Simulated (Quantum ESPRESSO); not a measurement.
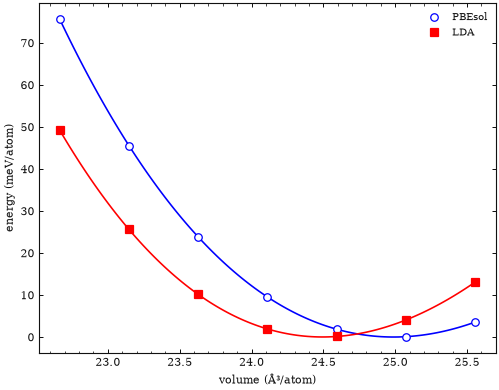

The picture above shows the energy against volume, with one curve for each functional, for Te₂Pd (space group P-3m1).

Method: plane-wave DFT, no spin polarisation; energies at scaled volumes of the given cell, shape and fractions fixed, counted from the fit's minimum, third-order Birch-Murnaghan fit (Quantum ESPRESSO 7.5). All runs: no spin polarisation.

k mesh 8×8×5; occupations Fermi–Dirac; smearing width 0.05 eV; wave cutoff 612.3 eV; density cutoff 4898 eV.

Settings that differ: PBEsol: potentials GBRV-1.5-PBEsol; LDA: potentials GBRV-1.5-LDA.

Give the values behind the plot as a table.

PBEsol:
| volume (Å³/atom) | energy (meV/atom) |
| --- | --- |
| 22.66 | 75.65 |
| 23.15 | 45.55 |
| 23.63 | 23.80 |
| 24.11 | 9.51 |
| 24.59 | 1.85 |
| 25.08 | 0.09 |
| 25.56 | 3.58 |

LDA:
| volume (Å³/atom) | energy (meV/atom) |
| --- | --- |
| 22.66 | 49.23 |
| 23.15 | 25.60 |
| 23.63 | 10.14 |
| 24.11 | 1.91 |
| 24.59 | 0.13 |
| 25.08 | 4.06 |
| 25.56 | 13.10 |

Caveats: shape and atomic fractions are frozen while scaling, which makes layered, chain and framework solids too stiff.

Wall-clock times with 3 atoms in the input: LDA single point (7 runs), 12 to 15 s each; PBEsol single point (7 runs), 13 to 16 s each; LDA equation of state, 97 s; PBEsol equation of state, 1.7 min. They ran on 2 MPI ranks of Intel Xeon 6975P-C (Granite Rapids). The times give a sense of scale, and aren't a controlled comparison. The hosts were shared with other jobs.
